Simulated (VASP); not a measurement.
System CdAs2 (space group I4_122, No. 98); source of the atomic positions: a cell listed in the Materials Project, as set up for an electronic-structure calculation.

Space group I4_122 (No. 98). a = 8.038 Å, b = 8.038 Å, c = 4.726 Å, α = 90.00°, β = 90.00°, γ = 90.00°
```
atom  site  symmetry       x       y       z
  Cd    4a      2.22  0.0000  0.0000  0.0000
  As    8f       .2.  0.2500  0.0617  0.3750
```

Bonds are taken as As–As below 2.8 Å and As–Cd below 3.1 Å. Atoms with one bond or none are removed and atoms with two bonds are replaced by edges, until no such atom is left.

Derive the underlying net.

The result is a binodal (4,4)-connected, three-periodic net: As is a 4-connected node; Cd is a 4-connected node, in the ratio 2:1. It is a single net, without interpenetration.

```
node  links  point symbol  coordination sequence
  As      4       5³·6²·8      4 12 24 50 90 120
  Cd      4      5²·6²·8²      4 12 26 48 96 116
```

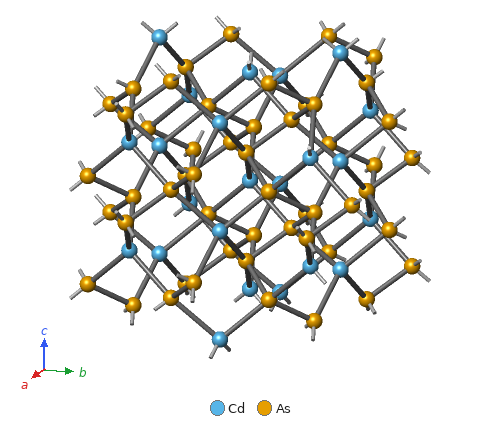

Nodes are coloured by topological kind. Edges to nodes outside the piece are drawn as stubs.

The PBE single point behind this (6 atoms in its input) took 2.3 min of wall time on one MPI rank of Intel Xeon 6975P-C (Granite Rapids). Command: `mpirun -np 1 vasp_std > vasp.out`. The host was shared, so the time is rough.
